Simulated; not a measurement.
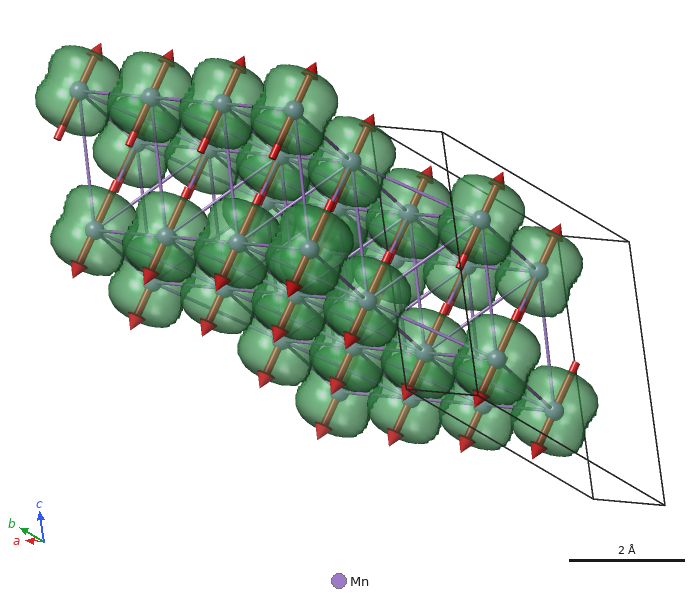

The picture shows: Mn. Isosurface of the size of the magnetisation density at 0.06 e/Å³ (green), with the spin moments of the magnetic sites as arrows; seen at an oblique angle.

Space group P6₃/mmc; a cell that goes back to a database of computed crystals (as listed there, or changed since), not necessarily the ambient phase.

Level of theory: DFT, PBE, PAW with the program's default frozen-core files, fully relativistic files with spin-orbit coupling.

Core electrons are frozen (PAW), and the valence fields are smoothed inside the atomic spheres.

```
Mn
1.0
     2.48365    0.00000    0.00000
     0.00000    4.30180    0.00000
     1.24182    2.15090    4.02619
Mn
4
Cartesian
  1.2418 5.0188 3.0196
  2.4836 2.8679 3.0196
  2.4836 1.4339 1.0065
  1.2418 3.5848 1.0065
```

Question: Describe the magnetic structure.

Answer: Spin moments: Mn 0.4 μB. They are collinear, and cancel (antiferromagnetic), along [−1 −1 2] of the cell.

The run behind this (4 atoms in its input) took 7.6 min on 2 threads of Intel Xeon Platinum 8488C (Sapphire Rapids), with a peak memory of 2 GiB. The host was shared, so the time is rough. The program was a development build.
